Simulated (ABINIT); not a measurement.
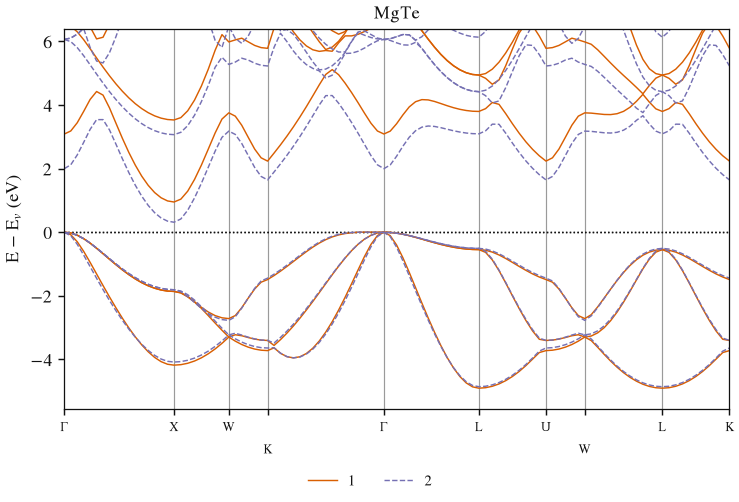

Band structures of rocksalt MgTe, space group Fm-3m, 2 atoms in the primitive cell (cubic a = 5.945 Å), by two methods on the same cell. Each is counted from its own valence-band top.

**Which curve is which? The methods: LDA, r2SCAN.**

1 is r2SCAN; 2 is LDA. r2SCAN gives a gap of 0.95 eV along the path and LDA gives a gap of 0.31 eV along the path.

Settings. r2SCAN: JTH PAW PBE v2.0, no spin polarisation, no spin-orbit coupling, 8×8×8 k mesh, 626 eV cutoff, Fermi-Dirac smearing of 0.05 eV (ABINIT 10.8.3 (patched build)). LDA: JTH PAW LDA v2.0, no spin polarisation, no spin-orbit coupling, 8×8×8 k mesh, 517 eV cutoff, Fermi-Dirac smearing of 0.05 eV (ABINIT 10.8.3 (patched build)).

LDA, GGA and most meta-GGA functionals understate gaps. The usual form of MgTe is wurtzite or NiAs-type. Spin-orbit coupling is left out, which matters for Te. r2SCAN: the PAW data sets were made with another functional.

Wall time of the runs with 2 atoms in the input: LDA band structure, 45 s; r2SCAN band structure, 4.3 min. They ran on one thread of Arm Neoverse V2. Launch command: `abinit run.abi > log 2>&1`. Each time covers all that its run computed. The hosts were shared with other jobs, which can slow a run.
